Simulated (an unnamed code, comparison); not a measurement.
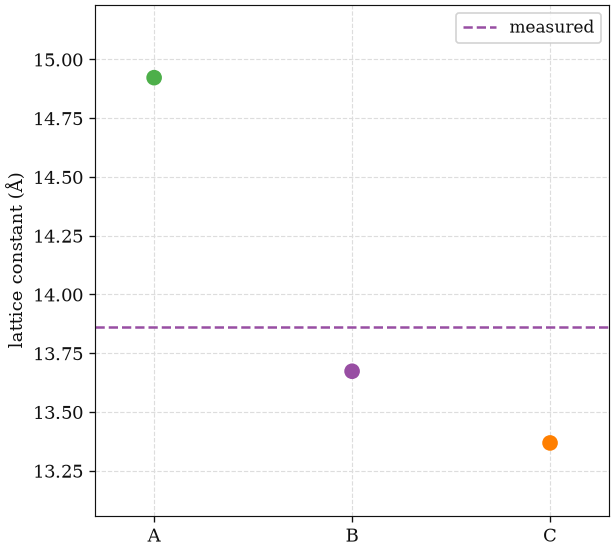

Plotted: lattice constant c (P2_1/m, standard setting) by several levels of theory beside the measured value for MoTe₂ (1T' monoclinic), space group P2_1/m (No. 11). The labels are replaced by letters. In alphabetical order the cases are: LDA; PBEsol; r2SCAN.

Method: density functional and related methods for the ideal system with static nuclei, beside a published experiment (unnamed code).

- measurement temperature: 300 K

The measurement: single-crystal X-ray diffraction; crystal grown by chemical vapour transport, quenched.

Q: Which letter stands for which level of theory?

A: A: r2SCAN (14.92 Å); B: PBEsol (13.67 Å); C: LDA (13.37 Å).

Caveats: about the measurement: room-temperature cell of quenched high-temperature phase; semimetal with high carrier density; about the measurement and the calculation: same stacking-direction cell edge; measured at 300 K, computed static, and sensitive to how each functional treats dispersion.

Notes kept with the whole set of runs made for this paper; some concern runs or levels that aren't shown here:
- Cells, moduli and phonons were computed without spin-orbit coupling.
- Plain PBE (with or without D3, U or spin-orbit coupling) is not among the levels shown.

Time and hardware: 7 of the runs behind this (unnamed code; inputs of 12 atoms) took 11 s to 9.5 min of wall time each (median 1.8 min), on 8 threads of AMD EPYC 7R43 (Zen 3) or Intel Xeon at 2.5 GHz (Skylake/Cascade Lake). Of these: LDA single point, 11 s; r2SCAN cell relaxation (2 runs), 1.8 to 9.5 min each. Each time covers all that its run computed. The hosts were shared with other jobs. The unnamed code was a development build.
